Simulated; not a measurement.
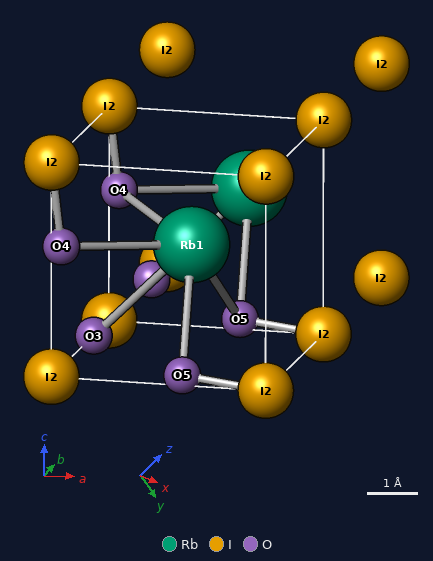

Energy scan for solid RbIO3 (R3m), in which the ratio of the cell's length along z to its lengths across, counted as 1 for the reference, is changed at fixed volume (a c/a path), with the atoms kept at their fractional coordinates. x, y and z are the Cartesian axes of the input. The picture shows the reference cell. A ball-and-stick model of the cell of the calculation, repeated 1 × 2 × 1 with one cell outlined, seen slightly off an axis.

Theory: DFT LDA, scalar-relativistic, plane waves, PAW. Set-up: plane-wave cutoff 420 eV; k-point mesh 6 × 6 × 6; occupations gaussian; smearing width 0.05 eV; no spin polarisation. Energies (free energies at the smearing named) are counted from the cell as listed in its source, which wasn't relaxed.

The input:
```yaml
crystal:
  lattice:
    - [3.1877289266, 1.8404361539, 2.6221107206]
    - [-3.1877289266, 1.8404361539, 2.6221107206]
    - [0.0, -3.6808723078, 2.6221107206]
  atoms:
    - { symbol: Rb, position: [0.51564295, 0.51564295, 0.51564295] }
    - { symbol: I, position: [0.0010502, 0.0010502, 0.0010502] }
    - { symbol: O, position: [0.03653259, 0.60194167, 0.03653259] }
    - { symbol: O, position: [0.03653259, 0.03653259, 0.60194167] }
    - { symbol: O, position: [0.60194167, 0.03653259, 0.03653259] }
basis:
  ecutwfc: 420
kpoints:
  mp_grid: { grid: [6, 6, 6] }
hamiltonian:
  xc: lda
scf:
  occupations: { method: gaussian, width: 0.05 }
output:
  forces: true
  stress: true
  eigenvalues: true
```

**What energies does the calculation give (the relative ratio: 0.80, 0.85, 0.92, 0.96, 1.00, 1.05, 1.10, 1.20, 1.30)?**

| axial ratio over its reference value | E − E(ref) (meV/atom) |
| --- | --- |
| 0.80 | 121.0 |
| 0.85 | 61.4 |
| 0.92 | 14.9 |
| 0.96 | 3.1 |
| 1.00 | 0.0 |
| 1.05 | 6.4 |
| 1.10 | 22.5 |
| 1.20 | 78.0 |
| 1.30 | 158.4 |

The lowest computed point lies at the relative ratio 1.00 (0.0 meV/atom). At the ends of the scan the energy is 121.0 meV/atom (0.80) and 158.4 meV/atom (1.30). The unrelaxed reference is under a pressure of −2.1 GPa. The distortion keeps the space group R3m. At the relative ratio 1.30 the cell of the drawing goes a 4.519 → 4.597 Å, b 4.519 → 4.597 Å, c 4.519 → 4.597 Å, α 89.7° → 78.9°, β 89.7° → 78.9°, γ 89.7° → 78.9°.

The computed profile:

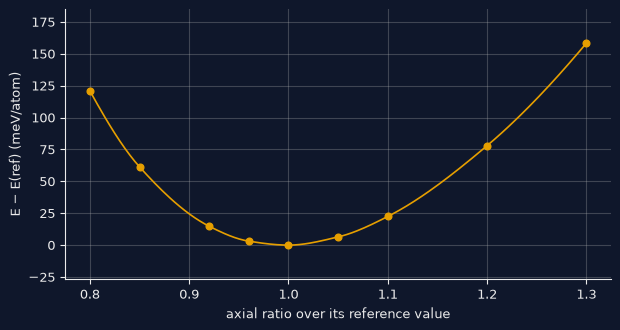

Cost: 9 of the runs behind this (LDA single point; inputs of 5 atoms) needed 2.3 to 2.4 s of wall time each (median 2.4 s), on one thread (processor not recorded). The program was a development build.
